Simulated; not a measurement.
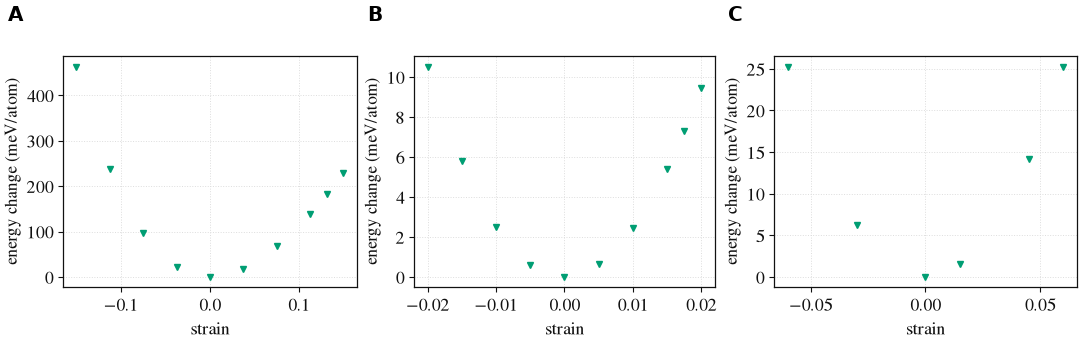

Each panel shows the energy change against strain for one of these solids: Si, P6_3/mmc (No. 194), 20.1 Å³/atom, strain pattern [0, 1, 0, 0, 0, 0]; SnO₂, P4_2/mnm (No. 136), 12.1 Å³/atom, strain pattern [1, -1, 0, 0, 0, 0]; ZnS, P6_3mc (No. 186), 19.6 Å³/atom, strain pattern [1, 1, 0, 0, 0, 0].

How it was computed, with an electronic-structure code: homogeneous strain of a crystal along one Voigt pattern with engineering shear, fractional coordinates fixed, by plane-wave density functional theory with PAW datasets, free energies less that of the undisturbed cell; scalar-relativistic. Level: r2SCAN, no spin polarisation.

Question: Which panel belongs to which solid?

Answer: A is Si (energy change from 0 meV/atom to 463 meV/atom); B is ZnS (energy change from 0.00 meV/atom to 10.52 meV/atom); C is SnO₂ (energy change from 0.00 meV/atom to 25.28 meV/atom).

For Si, limits of the calculation: gap closes along the scan on a mesh chosen for the insulator; reference crystal is not relaxed.

Time and hardware: 26 of the runs behind this (r2SCAN single point; inputs of 4 to 6 atoms) needed 6.5 to 37 s of wall time each (median 16 s), on 1 to 2 threads of various AMD EPYC, Arm Neoverse and Intel Xeon processors. The hosts were shared, and the program was a development build.
